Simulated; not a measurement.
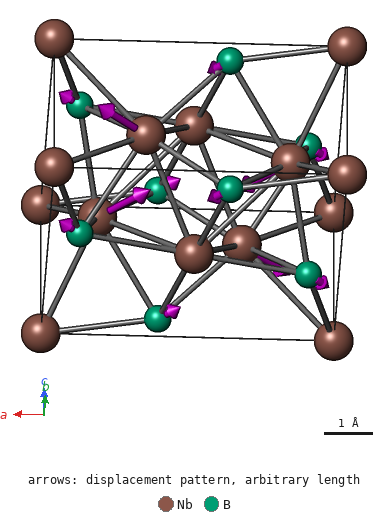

The lowest optical mode of a crystal of Nb$_{3}$B$_{2}$, space group P4/mbm (No. 127), at the zone centre. The purple arrows give the relative displacements of the atoms. The picture is a ball-and-stick view of the cell of the calculation, seen from a free direction.

All numbers below come from DFT PBE, scalar-relativistic, plane waves, PAW. Settings: plane-wave cutoff 420 eV; k-point mesh 6 × 6 × 12; occupations fermi dirac; smearing width 0.15 eV; no spin polarisation.

The frequencies depend somewhat on the k-mesh and the smearing.

**Is this crystal at a minimum with respect to the drawn distortion?**

Yes: this softest mode has a real frequency, and so have all others here. That speaks for this wave vector alone: the rest of the zone isn't judged here. This is the B₁g mode at 23.1 meV, the lowest optical level, Raman-active by symmetry. The Nb (2a) atoms stay at rest; atoms of one kind move against one another, with no net shift of any sublattice; the kinetic energy is shared as Nb 99 %, B 1 %.

Cost: the PBE phonon run behind this took 20 min of wall time on one thread of Intel Xeon 6975P-C (Granite Rapids), with a peak memory of 2 GiB. Launch command: `dft run input.yaml --threads 1 --pin off --max-ram 2560MiB --backend cpu --events-out ev --progress --plain --runs-dir out`. The host was shared, and the program was a development build.
